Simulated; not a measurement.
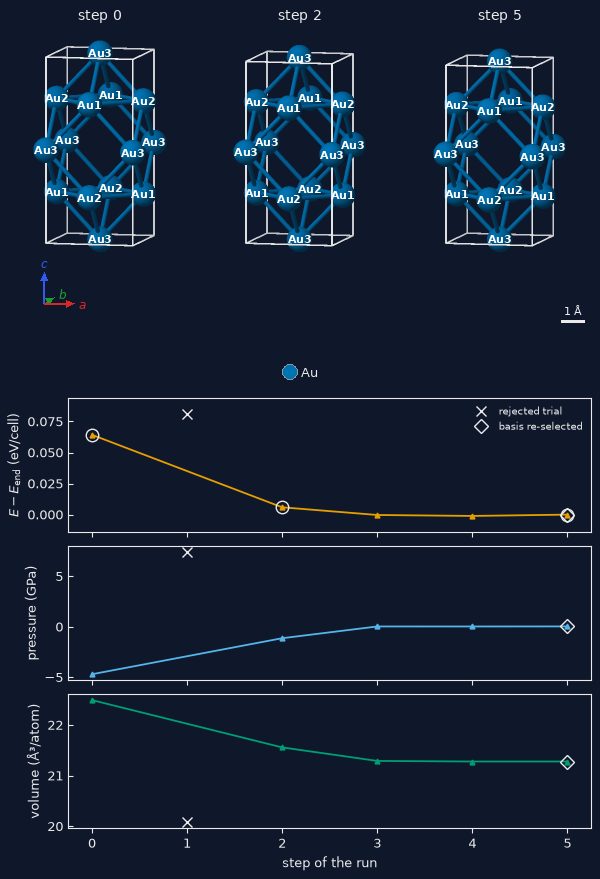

Frames of a relaxation of solid Au (set up in I4/mmm) (coarse preliminary run), marked on the history of the run. The picture is a ball-and-stick view of the conventional cell (2 times the calculation's cell), seen slightly off an axis. Lengths and directions refer to the drawn axes.

Case: 2 of 2 Li taken out, relaxed.

Theory: DFT PBE, scalar-relativistic, plane waves, PAW.

Input file:
```yaml
crystal:
  lattice:
    - [-2.0028999082, 2.0028999082, 4.2049126679]
    - [2.0028999082, -2.0028999082, 4.2049126679]
    - [2.0028999082, 2.0028999082, -4.2049126679]
  atoms:
    - { symbol: Au, position: [0.75, 0.25, 0.5] }
    - { symbol: Au, position: [0.25, 0.75, 0.5] }
    - { symbol: Au, position: [0.5, 0.5, 0.0] }
basis:
  ecutwfc: 420
kpoints:
  mp_grid: { grid: [6, 6, 6] }
hamiltonian:
  xc: pbe
scf:
  occupations: { method: gaussian, width: 0.1 }
output:
  forces: true
  stress: true
  eigenvalues: true
relax:
  adjacent_minimum: "off"
  f_tol: 0.0325
  max_steps: 70
  cell: { stress_tol: 0.24 }
```

Run as
```bash
dft run input.yaml --threads 2 --pin off --max-ram 5120MiB --backend cpu --events-out ev --progress --plain --runs-dir out
```

> Describe the path.

Over 3 accepted moves (5 points after the start) the energy falls by 64.3 meV per cell of the calculation. All forces vanish by symmetry, so only the cell relaxes. The pressure goes from −4.70 to 0.03 GPa. The line search rejected the trial step at point 1 of the run. The SCF was repeated once at an unchanged geometry on a basis and grid sized afresh for the cell, which shifted the energy by 1.1 meV per cell of the calculation at most. The atoms keep their places relative to the cell (all moves are under 0.005 Å). The drawn cell changes as follows: a = b 4.006 → 3.985 Å (−0.5 %), c 8.410 → 8.040 Å (−4.4 %); the volume changes by −5.4 %. Among the contacts that change: Au1–Au3 2.904 → 2.830 Å, Au1–Au2 2.833 → 2.818 Å. The space group stays I4/mmm (No. 139). Cost: 20 s on 2 threads of Intel(R) Xeon(R) Processor @ 2.50GHz (Skylake/Cascade Lake), on a shared host, peak memory 0.41 GiB. From step 0 to 2: volume −4.2 %, energy −58.4 meV per cell of the calculation. From step 2 to 5: volume −1.3 %, energy −5.9 meV per cell of the calculation.
